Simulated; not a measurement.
Start from this file.

```
CELL_PARAMETERS angstrom
3.99955 0.00000 0.00000
-1.99977 3.46371 0.00000
0.00000 0.00000 6.88723
ATOMIC_POSITIONS crystal
Fe 0.00000 0.00000 0.00000
I 0.33333 0.66667 0.23370
I 0.66667 0.33333 0.76630
```

> Characterise the structure given above.

The solid is FeI2. Space group: P-3m1 (No. 164). Lattice: primitive hexagonal. The prototype is cadmium iodide (CdI₂, 1T) type. One cell contains 1 Fe, 2 I, 3 atoms in all. Each Fe has six I in an octahedral arrangement at 2.81 Å. Each I atom has three Fe in a trigonal pyramidal arrangement at 2.81 Å around it. The contacts within bonding distance build FeI2 layers parallel to (001).

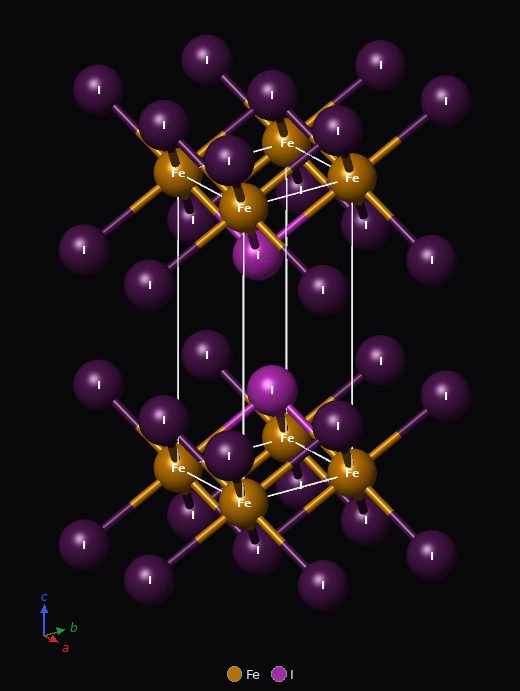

The image is a ball-and-stick drawing of a crystal, viewed slightly off an axis. The box is the conventional unit cell; atoms on or close to its faces, edges and corners are drawn wherever they repeat. Atoms of adjacent cells appear where they bond to atoms in the box, in fainter colours.

The cell started as a structure as deposited in the Crystallography Open Database. Earlier steps of the study, as a rule a relaxation of our own, may have changed the cell and positions, so they can lie some per cent off the listed ones. The program was used for an electronic-structure calculation on it.

Time and hardware: the PBE single point behind this (3 atoms in its input) took 73 s on 4 threads of Intel Xeon 6975P-C (Granite Rapids), with a peak memory of 1.8 GiB. Launch command: `dft run input.yaml --threads 4 --pin off --max-ram 9216MiB --backend cpu --events-out ev --progress --plain --runs-dir out`. The host was shared with other jobs. The program was a development build.
